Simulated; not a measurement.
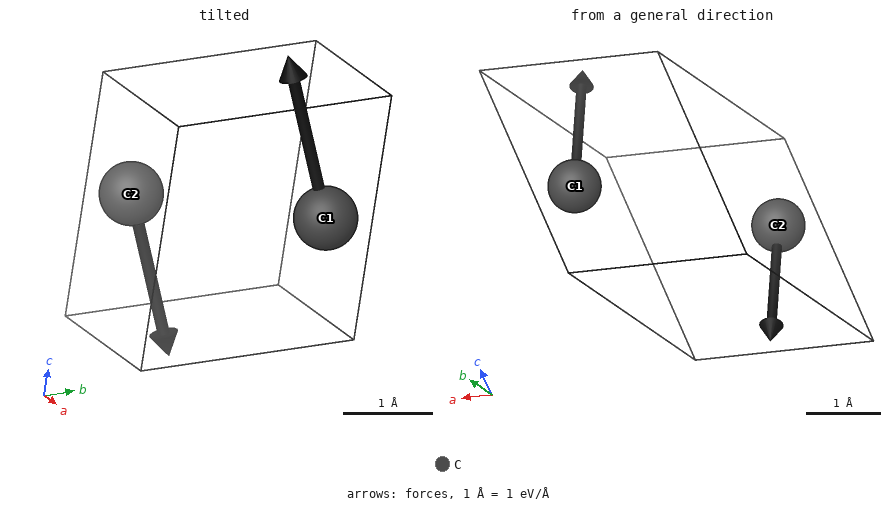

The image is a spheres-only drawing of a crystal, viewed slightly off an axis and from a general direction. One cell (the run's own, in a reduced setting) is outlined, and atoms on its boundary appear in each equivalent place. The arrows are the computed forces on the atoms.

System: C. Computational set-up: DFT PBEsol, scalar-relativistic, plane waves, PAW, plane waves up to 420 eV, k-points about 0.20 Å⁻¹ apart, Gaussian smearing of 0.02 eV, no spin polarisation.

Is this an equilibrium geometry?

Answer. No. The atoms still feel forces of up to about 1.7 eV/Å, far above a usual threshold of 0.01 to 0.03 eV/Å.

Which atom has the biggest force on it?

Answer. C1 and C2, about 1.7 eV/Å.

The model was built from a structure as deposited in the Crystallography Open Database. The cell was then strained or its atoms displaced on purpose. The program was used for an electronic-structure calculation on it.

Time and hardware: the PBEsol single point behind this (2 atoms in its input) took 11 s of wall time on one thread (processor not recorded). Launch command: `dft run input.yaml --threads 1 --pin off --max-ram 1331MiB --backend cpu --events-out ev --progress --plain --runs-dir out`. The program was a development build.
